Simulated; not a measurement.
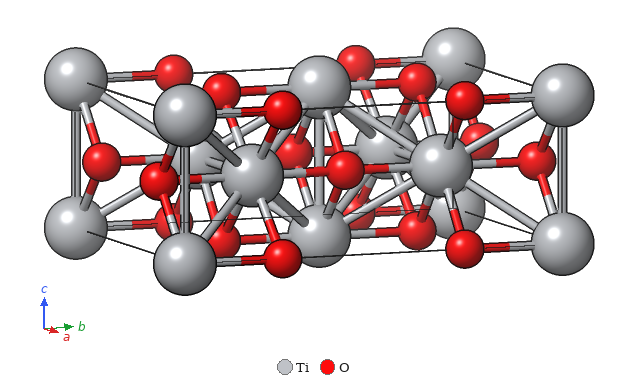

Drawn in the ball-and-stick manner and seen slightly off an axis. Lines trace the edges of the conventional unit cell. Cell: a = 5.83 Å, b = 8.06 Å, c = 2.97 Å, α = 90.00°, β = 90.00°, γ = 90.00°.

Source of the structure: a structure listed in the Materials Project. Earlier steps of the study, as a rule a relaxation of our own, may have changed the cell and positions, so they can lie some per cent off the listed ones. An electronic-structure calculation with the program was run on it.

Q: What can be read from this drawing?

A: The solid is Ti3O4. The space group is Cmmm (No. 65); the lattice is base-centred orthorhombic. It has 14 atoms to the cell (6 Ti, 8 O). Within bonding distance, the neighbour counts come to Ti 14 to 16 (mean 14.7) and O 4 to 5 (mean 4.5).

Results below were computed with DFT PBEsol, scalar-relativistic, plane waves, PAW; the settings were a plane-wave cutoff of 420 eV, k-points about 0.18 Å⁻¹ apart, Gaussian smearing of 0.1 eV, no spin polarisation.

Q: Classify it as metallic or gapped, with the value.

A: No gap: in this calculation bands cross the Fermi level.

Q: What does a Bader analysis give?

A: Ti +1.72 to +1.77 e; O -1.36 to -1.28 e.

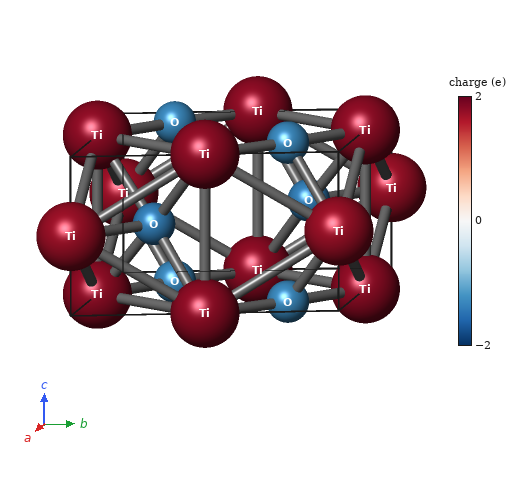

The atoms coloured by those charges. The run's cell of 7 atoms is drawn, so axes and origin can differ from the first picture.

Q: Has the structure come to rest?

A: Yes. All forces vanish to within 0.01 eV/Å. The pressure is 0.0 GPa, close to zero.

Run time: the PBEsol single point behind this (7 atoms in its input) took 41 s (wall time) on 2 threads of Intel Xeon 6975P-C (Granite Rapids), with a peak memory of 1 GiB. Command: `dft run input.yaml --threads 2 --pin off --max-ram 5120MiB --backend cpu --events-out ev --progress --plain --runs-dir out`. The host was shared, so the time is rough. The program was a development build.
